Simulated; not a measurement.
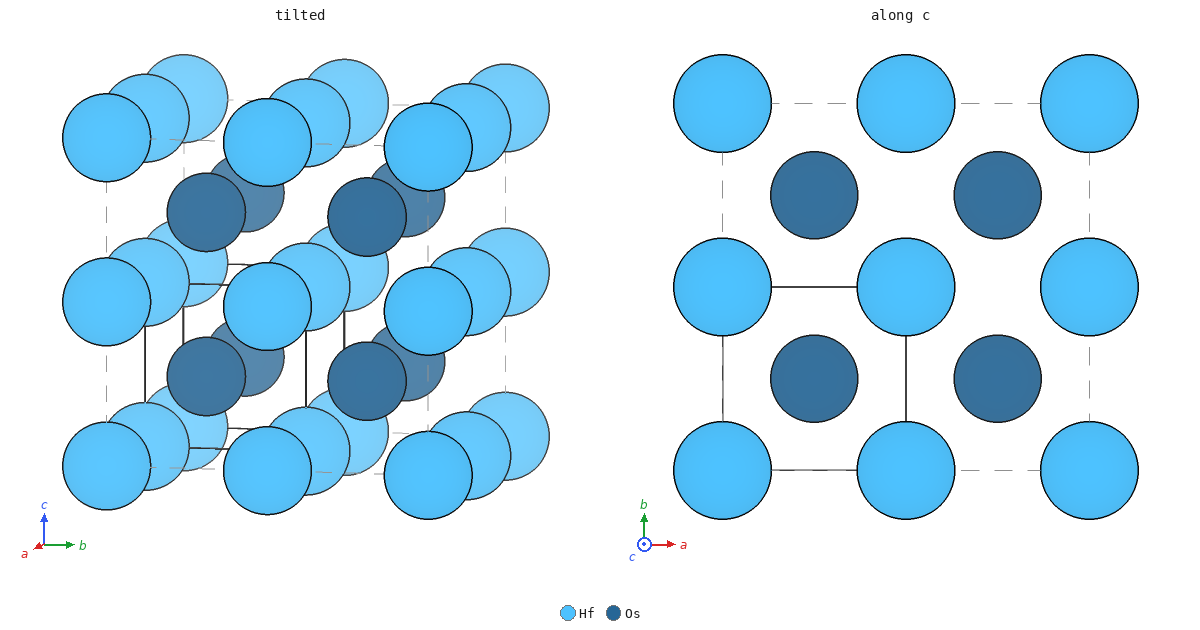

A spheres-only rendering, viewed slightly off an axis and along the c axis. A block of 2×2×2 cells is shown, with one conventional unit cell in solid outline.

- Formula: HfOs.
- It takes space group Pm-3m (No. 221) on a primitive cubic lattice.
- Prototype: caesium chloride (CsCl, B2) type.
- Cell content 1 Hf, 1 Os; Z = 1.
- Each Hf has eight Os in a cubic arrangement. Os bonds to eight Hf in a cubic arrangement. Not all metal-metal contacts are counted.

Provenance: a structure as deposited in the Crystallography Open Database. Earlier steps of the study may have refined or changed the cell and positions. It was run through an electronic-structure code as a DFT input.

Time and hardware: the run behind this (2 atoms in its input) took 11 s of wall time on one thread (processor not recorded). The program was a development build.
